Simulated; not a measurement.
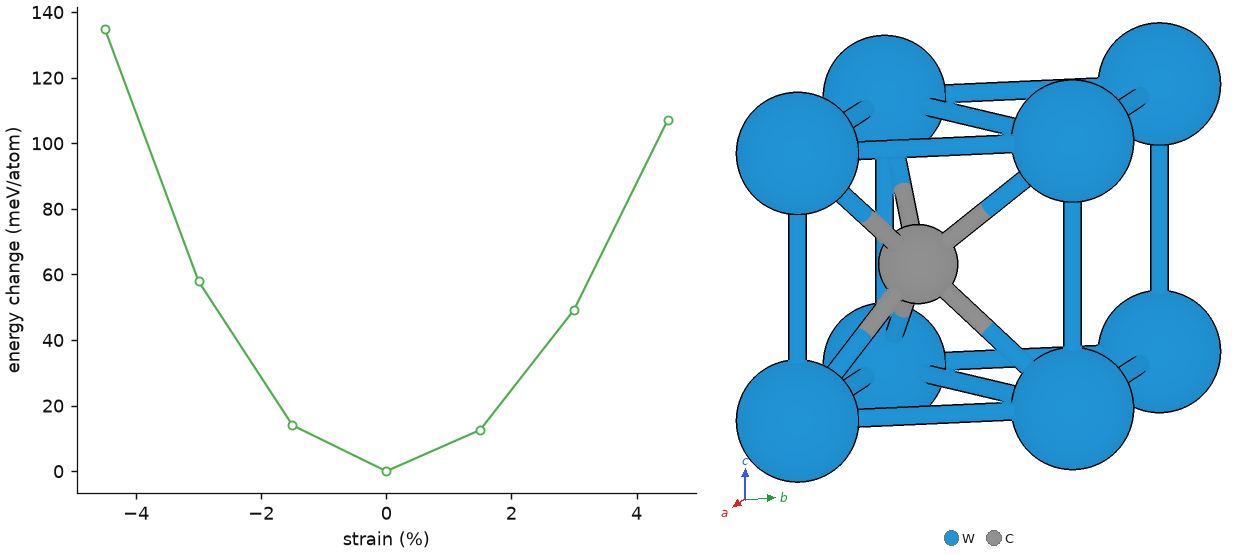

The picture above shows the energy change against strain for WC, space group P-6m2 (No. 187). The cell is drawn beside the plot.

The given structure:
```xyz
2
Lattice="2.9121 0.0000 0.0000 -1.4560 2.5219 0.0000 0.0000 0.0000 2.8362" Properties=species:S:1:pos:R:3 pbc="T T T"
W     0.0000    0.0000    0.0000
C     1.4560    0.8406    1.4181
```

How it was computed, with an electronic-structure code: energy, stress and cell of a relaxed crystal along a series of strains, atoms and what the cell freedom names relaxed within the symmetry; stress is positive in compression; plane waves with PAW datasets, Γ-centred k mesh; energies extrapolated to zero smearing. Level: r2SCAN, no spin polarisation.

- wave cutoff: 500 eV
- k mesh: 24×24×18
- occupations: Gaussian
- smearing width: 0.1 eV
- strain kind: biaxial in the ab plane
- cell freedom: length and tilt of c free

From this curve and the settings, what does the calculation give for the volume change, c/a and stress xx at the same points?

The volume change rises from −7.19 % at strain −4.5 % to 7.65 % at 4.5 %. The c/a falls from 1.0378 at strain −4.5 % to 0.9187 at 4.5 %. The stress xx falls from 50.05 GPa at strain −4.5 % to −33.73 GPa at 4.5 %, and changes sign near 0.0 %.

| strain (%) | volume change (%) | c/a | stress xx (GPa) |
| --- | --- | --- | --- |
| −4.5 | −7.19 | 1.0378 | 50.05 |
| −3.0 | −4.85 | 1.0153 | 31.34 |
| −1.5 | −2.46 | 0.9940 | 14.74 |
| 0.0 | 0.00 | 0.9739 | 0.08 |
| 1.5 | 2.48 | 0.9545 | −12.71 |
| 3.0 | 5.04 | 0.9362 | −23.99 |
| 4.5 | 7.65 | 0.9187 | −33.73 |

Limits of the calculation: given cell holds a small stress on this mesh.

Wall time of the runs with 2 atoms in the input: r2SCAN single point, 55 s on one thread of Intel Xeon at 2.5 GHz (Skylake/Cascade Lake); r2SCAN cell relaxation (6 runs), 3 to 3.9 min each on one thread of Arm Neoverse V2. Launch command: `dft run input.yaml --threads 1 --pin off --max-ram 2560MiB --backend cpu --events-out ev --progress --plain --runs-dir out`. Each time covers all that its run computed. The hosts were shared with other jobs. The program was a development build.
